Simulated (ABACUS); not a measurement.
# Electronic-structure run of CuI (part 2 of 2)

CuI (2 atoms in the cell); Kohn-Sham DFT of a periodic cell, PBE, GBRV ultrasoft 1.5 PBE, no spin polarisation (ABACUS 3.10.1); cutoff 544.23 eV, fermi-dirac of 0.05 eV. The structure derives from an entry of the Crystallography Open Database. It belongs to a series of runs on one base structure; here: bands on the converged density.

Geometry of the input (Å; fractional positions):
```
0.0000  3.0315  3.0315
3.0315  0.0000  3.0315
3.0315  3.0315  0.0000
I  0.0000  0.0000  0.0000
Cu 0.7500  0.7500  0.7500
```

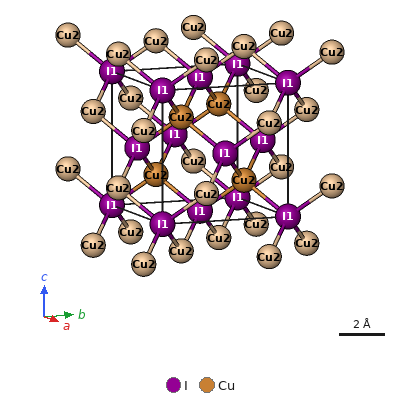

Figure 1. The structure (ball-and-stick view of the cell 4 times as large as that of the calculation, set on its symmetry axes, seen slightly off an axis; neighbours outside the cell are drawn fainter; atoms are numbered from 1 in the order of the input).

## Log, continued
```
 -------------------------------------------
 NONSELF-CONSISTENT
 -------------------------------------------
                                 init_chg = file
 try to read charge from file
 Read in the charge density: OUT.CuI//CuI-CHARGE-DENSITY.restart

 PW ALGORITHM --------------- ION=   1  ELEC=   1--------------------------------
 k(1/102) Iter steps (avg)=11 threshold=1e-07
 k(2/102) Iter steps (avg)=12 threshold=1e-07
 k(3/102) Iter steps (avg)=11 threshold=1e-07
 k(4/102) Iter steps (avg)=12 threshold=1e-07
 k(5/102) Iter steps (avg)=12 threshold=1e-07
 k(6/102) Iter steps (avg)=12 threshold=1e-07
 k(7/102) Iter steps (avg)=14 threshold=1e-07
 k(8/102) Iter steps (avg)=18 threshold=1e-07
 k(9/102) Iter steps (avg)=20 threshold=1e-07
 k(10/102) Iter steps (avg)=15 threshold=1e-07
 k(11/102) Iter steps (avg)=14 threshold=1e-07
 k(12/102) Iter steps (avg)=14 threshold=1e-07
 k(13/102) Iter steps (avg)=14 threshold=1e-07
 k(14/102) Iter steps (avg)=15 threshold=1e-07
 k(15/102) Iter steps (avg)=17 threshold=1e-07
 k(16/102) Iter steps (avg)=20 threshold=1e-07
 k(17/102) Iter steps (avg)=17 threshold=1e-07
 k(18/102) Iter steps (avg)=17 threshold=1e-07
 k(19/102) Iter steps (avg)=18 threshold=1e-07
 k(20/102) Iter steps (avg)=22 threshold=1e-07
 k(21/102) Iter steps (avg)=18 threshold=1e-07
 k(22/102) Iter steps (avg)=16 threshold=1e-07
 k(23/102) Iter steps (avg)=20 threshold=1e-07
 k(24/102) Iter steps (avg)=15 threshold=1e-07
 k(25/102) Iter steps (avg)=15 threshold=1e-07
 k(26/102) Iter steps (avg)=17 threshold=1e-07
[... levels at 26 k points of this process ...]

 Density error is 0.00000000000
                          Error Threshold = 1.00000000000e-07
----------------------------------------------------------
     Energy           Rydberg                 eV
----------------------------------------------------------
 E_KohnSham     -469.4747528024      -6387.5317052537
 E_KS(sigma->0) -469.4747527400      -6387.5317044052
 E_Harris       -469.4747528024      -6387.5317052537
 E_band         -39.2362538890       -533.8366210645
 E_one_elec     -417.3097019118      -5677.7897766824
 E_Hartree      217.8240403487       2963.6481101244
 E_xc           -87.3030817150       -1187.8193642832
 E_Ewald        -182.6860093996      -2485.5706727155
 E_entropy(-TS) -0.0000001247        -0.0000016971
 E_descf        0.0000000000         0.0000000000
 E_exx          0.0000000000         0.0000000000
 E_Fermi        0.5243200779         7.1337406359
----------------------------------------------------------

 charge density convergence is achieved
 final etot is -6387.5317053 eV
 EFERMI = 7.1337406359 eV

 STATE ENERGY(eV) AND OCCUPATIONS    NSPIN == 1
 1/26 kpoint (Cartesian) = 0.0000 0.0000 0.0000 (1639 pws)
       1       -104.908      0.0196078
       2       -62.3396      0.0196078
       3       -62.3396      0.0196078
       4       -62.3396      0.0196078
       5       -7.49999      0.0196078
       6        2.88126      0.0196078
       7        2.88126      0.0196078
       8        2.88126      0.0196078
       9        4.68928      0.0196078
      10        4.68928      0.0196078
      11        6.53990      0.0196077
      12        6.53990      0.0196077
      13        6.53990      0.0196077
      14        7.64766    6.73907e-07
      15        11.3993    1.74710e-39
      16        11.3993    1.74710e-39
      17        11.3993    1.74710e-39
      18        14.7200    2.50577e-68
      19        16.2480    1.34016e-81
      20        16.2480    1.34016e-81
      21        17.4189        0.00000
      22        17.4189        0.00000
      23        17.4189        0.00000

 2/26 kpoint (Cartesian) = 0.0000 0.016493 0.0000 (1619 pws)
       1       -104.908      0.0196078
       2       -62.3396      0.0196078
       3       -62.3396      0.0196078
       4       -62.3396      0.0196078
       5       -7.48404      0.0196078
       6        2.82332      0.0196078
       7        2.87841      0.0196078
       8        2.87841      0.0196078
       9        4.68384      0.0196078
      10        4.69146      0.0196078
      11        6.38593      0.0196078
      12        6.48532      0.0196078
      13        6.48532      0.0196078
      14        7.88489    5.86233e-09
      15        11.2638    2.62781e-38
      16        11.4956    2.54604e-40
      17        11.4956    2.54604e-40
      18        14.9209    4.50419e-70
      19        15.7468    3.02364e-77
      20        16.2737    8.00915e-82
      21        17.4956        0.00000
      22        17.4956        0.00000
      23        17.8113        0.00000

 3/26 kpoint (Cartesian) = 0.0000 0.032987 0.0000 (1591 pws)
       1       -104.908      0.0196078
       2       -62.3396      0.0196078
       3       -62.3396      0.0196078
       4       -62.3396      0.0196078
       5       -7.43724      0.0196078
       6        2.65934      0.0196078
       7        2.87007      0.0196078
       8        2.87007      0.0196078
       9        4.66820      0.0196078
      10        4.69780      0.0196078
      11        6.11288      0.0196078
      12        6.33624      0.0196078
      13        6.33624      0.0196078
      14        8.38757    2.52211e-13
      15        10.9389    1.74402e-35
      16        11.7697    1.05898e-42
      17        11.7697    1.05898e-42
      18        14.8525    1.77212e-69
      19        15.5596    1.27680e-75
      20        16.3509    1.71142e-82
      21        17.7250        0.00000
      22        17.7250        0.00000
      23        18.3184        0.00000

 4/26 kpoint (Cartesian) = 0.0000 0.049480 0.0000 (1603 pws)
       1       -104.908      0.0196078
       2       -62.3396      0.0196078
       3       -62.3396      0.0196078
       4       -62.3396      0.0196078
       5       -7.36279      0.0196078
       6        2.41561      0.0196078
       7        2.85708      0.0196078
       8        2.85708      0.0196078
       9        4.64470      0.0196078
      10        4.70764      0.0196078
      11        5.85890      0.0196078
      12        6.12647      0.0196078
      13        6.12647      0.0196078
      14        8.95553    2.94128e-18
      15        10.5527    3.94483e-32
      16        12.1875    2.49031e-46
      17        12.1875    2.49031e-46
      18        14.1475    2.35477e-63
      19        16.3144    3.55108e-82
      20        16.4787    1.32748e-83
      21        18.1051        0.00000
      22        18.1051        0.00000
      23        18.7478        0.00000

 5/26 kpoint (Cartesian) = 0.0000 0.065974 0.0000 (1607 pws)
       1       -104.908      0.0196078
       2       -62.3396      0.0196078
       3       -62.3396      0.0196078
       4       -62.3396      0.0196078
       5       -7.26610      0.0196078
       6        2.12649      0.0196078
       7        2.84090      0.0196078
       8        2.84090      0.0196078
       9        4.61715      0.0196078
      10        4.72009      0.0196078
      11        5.64034      0.0196078
      12        5.89155      0.0196078
      13        5.89155      0.0196078
      14        9.46206    1.17190e-22
      15        10.1849    6.16839e-29
      16        12.7130    6.78084e-51
      17        12.7130    6.78084e-51
      18        13.6500    4.92743e-59
      19        16.6562    3.81115e-85
      20        17.2219        0.00000
      21        18.6318        0.00000
      22        18.6318        0.00000
      23        19.1872        0.00000

 6/26 kpoint (Cartesian) = 0.0000 0.082467 0.0000 (1612 pws)
       1       -104.908      0.0196078
       2       -62.3397      0.0196078
       3       -62.3396      0.0196078
       4       -62.3396      0.0196078
       5       -7.15481      0.0196078
       6        1.82543      0.0196078
       7        2.82320      0.0196078
       8        2.82320      0.0196078
       9        4.59068      0.0196078
      10        4.73387      0.0196078
      11        5.44638      0.0196078
      12        5.65962      0.0196078
      13        5.65962      0.0196078
      14        9.73105    5.40132e-25
      15        9.91806    1.28276e-26
      16        13.3177    3.79374e-56
      17        13.3177    3.79373e-56
      18        13.5048    9.00428e-58
      19        16.8802    4.32637e-87
      20        18.2022        0.00000
      21        19.2988        0.00000
      22        19.2988        0.00000
      23        19.7012        0.00000

[... levels at 20 further k points ...]

 --------------------------------------------
 !FINAL_ETOT_IS -6387.531705253706 eV
 --------------------------------------------

 Output bands in file: OUT.CuI/BANDS_1.dat
```

## Standard output
```
ABACUS v3.10.1

               Atomic-orbital Based Ab-initio Computation at UStc

%%%%%%%%%%%%%%%%%%%%%%%%%%%%%%%%%%%%%%%%%%%%%%%%%%%%%%%%%%%%%%%%%%%%%%%%%%%%%%%%%%%%%%%%%%%%%%%%%%%%%%%%%
 Warning: the number of valence electrons in pseudopotential > 11 for Cu: [Ar] 3d10 4s1
 Pseudopotentials with additional electrons can yield (more) accurate outcomes, but may be less efficient.
 If you're confident that your chosen pseudopotential is appropriate, you can safely ignore this warning.
%%%%%%%%%%%%%%%%%%%%%%%%%%%%%%%%%%%%%%%%%%%%%%%%%%%%%%%%%%%%%%%%%%%%%%%%%%%%%%%%%%%%%%%%%%%%%%%%%%%%%%%%%

 UNIFORM GRID DIM        : 36 * 36 * 36
 UNIFORM GRID DIM(BIG)   : 48 * 48 * 48
 UNIFORM GRID DIM(DENSE) : 48 * 48 * 48
 ---------------------------------------------------------
 ---------------------------------------------------------
 SPIN    KPOINTS         PROCESSORS  THREADS
 1       102             4           4
 ---------------------------------------------------------
 Use plane wave basis
 ---------------------------------------------------------
 ELEMENT NATOM       XC
 I       1
 Cu      1
 ---------------------------------------------------------
 Initial plane wave basis and FFT box
 ---------------------------------------------------------
 -------------------------------------------
 NONSELF-CONSISTENT :
 -------------------------------------------
 START CHARGE      : file
 ITER       ETOT/eV          EDIFF/eV         DRHO
 DA1     -6.38753171e+03   0.00000000e+00   0.0000e+00
```

## Summary

| quantity | value |
| --- | --- |
| outcome | converged |
| space group (tolerance 0.01 Å) | F-43m (216) |
| electrons treated | 26 |
| Fermi energy of the self-consistent step | 7.124 eV |
| gap on the band path | 1.11 eV |

Hardware: 4 MPI ranks of Intel Xeon Platinum 8488C (Sapphire Rapids). The host was shared with other jobs.
